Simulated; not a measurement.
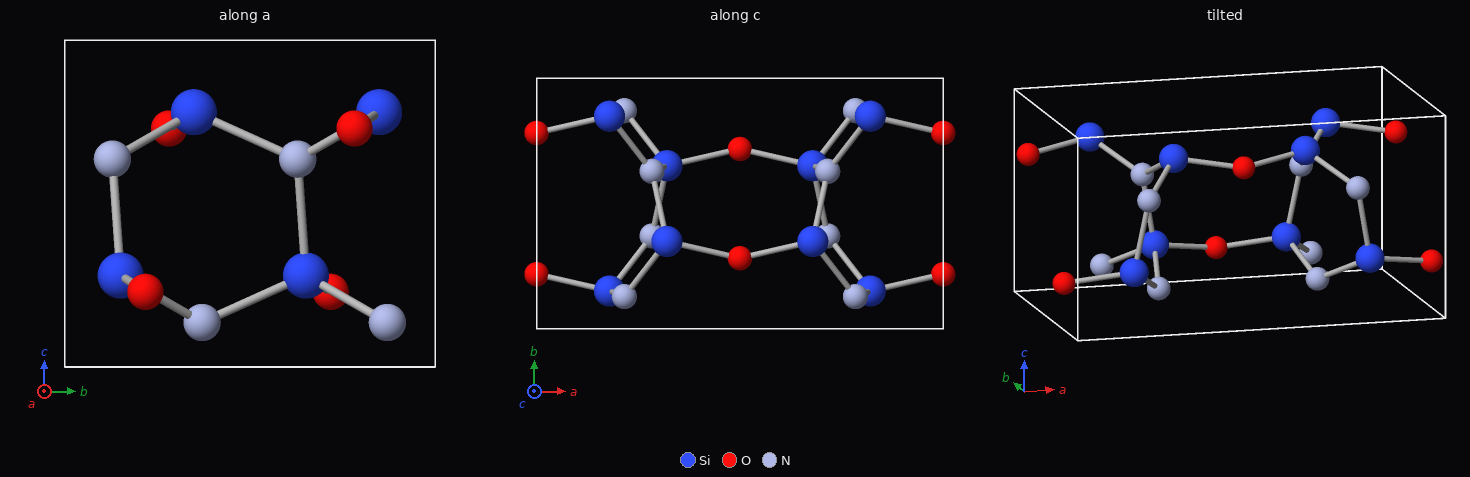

View along the a axis, along the c axis and slightly off an axis, drawn as a ball-and-stick model. The outline marks the conventional unit cell.

Treated as bonds: N–Si up to 2.11 Å, O–Si up to 2.05 Å (cut-off distances).

Q: What is the chemical formula?

A: Si2N2O. The cell holds 8 Si, 8 N, 4 O, counting shared atoms by their share.

Q: Which Bravais lattice does it have?

A: Base-centred orthorhombic.

Q: Name the space group.

A: Cmc2_1 (No. 36), with Si on 8b, O on 4a and N on 8b.

Q: Does the bonding give isolated units, chains, sheets or a framework?

A: The bonds build a three-dimensional framework.

The geometry is that of a structure as deposited in the Crystallography Open Database, scaled to 97.1 % of the listed volume, without relaxation. It went into a calculation with the program.

At this level of theory the cell isn't at rest (compressed, at 13 GPa and force components up to 1.5 eV/Å), so its distances can differ from those at equilibrium, the more so the softer the solid.

Cost: the run behind this (10 atoms in its input) took 1.7 min (wall time) on one thread of Intel Xeon 6975P-C (Granite Rapids), with a peak memory of 0.52 GiB. The host was shared, so the time is rough. The program was a development build.
